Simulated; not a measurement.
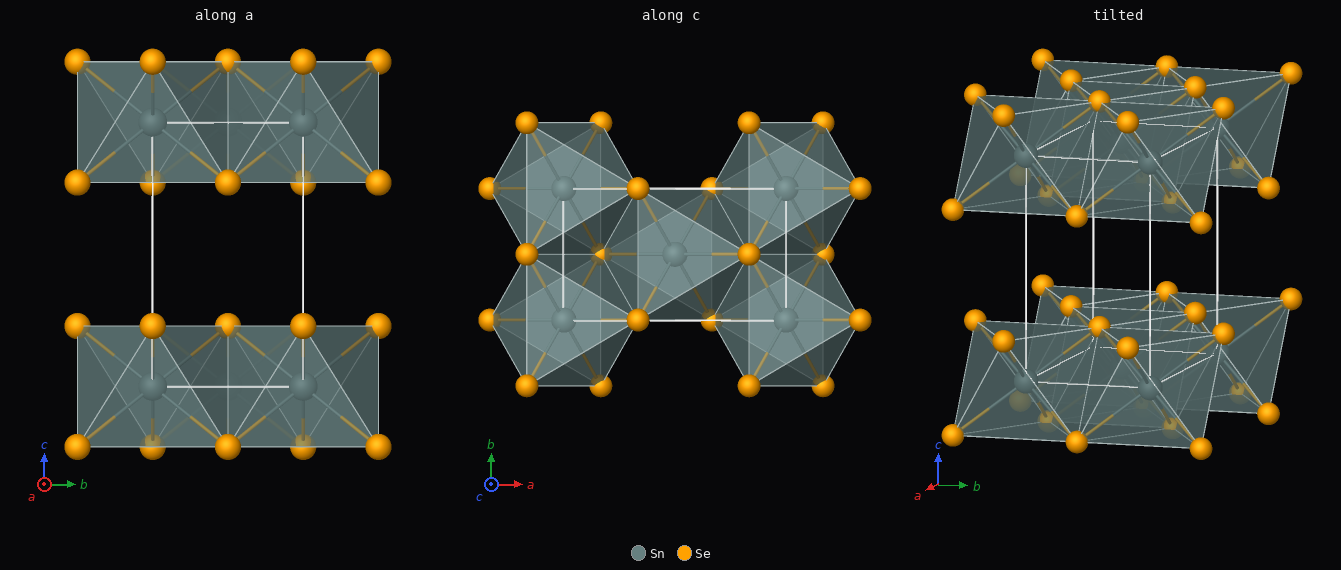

Figure: polyhedral view along the a axis, along the c axis and slightly off an axis. One conventional unit cell is framed, with atoms on its boundary repeated. Some neighbours outside the box are added. Cell: a = 6.672 Å, b = 3.949 Å, c = 6.936 Å, α = 90.00°, β = 90.00°, γ = 90.00°.

Characterise what is shown.

This is SnSe2. The atoms follow space group C2/m (No. 12); the Bravais lattice is base-centred monoclinic. Counting shared atoms by their share gives 2 Sn, 4 Se, or 6 atoms. The polyhedra are SnSe6 octahedra; they share edges. Sn sits among six Se in an octahedral arrangement at about 2.7 Å. Se is linked to three Sn in a trigonal pyramidal arrangement at about 2.7 Å. The contacts within bonding distance build SnSe2 layers parallel to (001).

The structure comes from a structure listed in the Materials Project. It was relaxed with DFT PBE, scalar-relativistic, plane waves, PAW under a constraint or pressure on the cell, so some stress remains.

Time and hardware: the PBE cell relaxation behind this (3 atoms in its input) took 88 s on one thread of Intel Xeon Platinum 8488C (Sapphire Rapids), with a peak memory of 0.85 GiB. The host was shared, and the program was a development build.
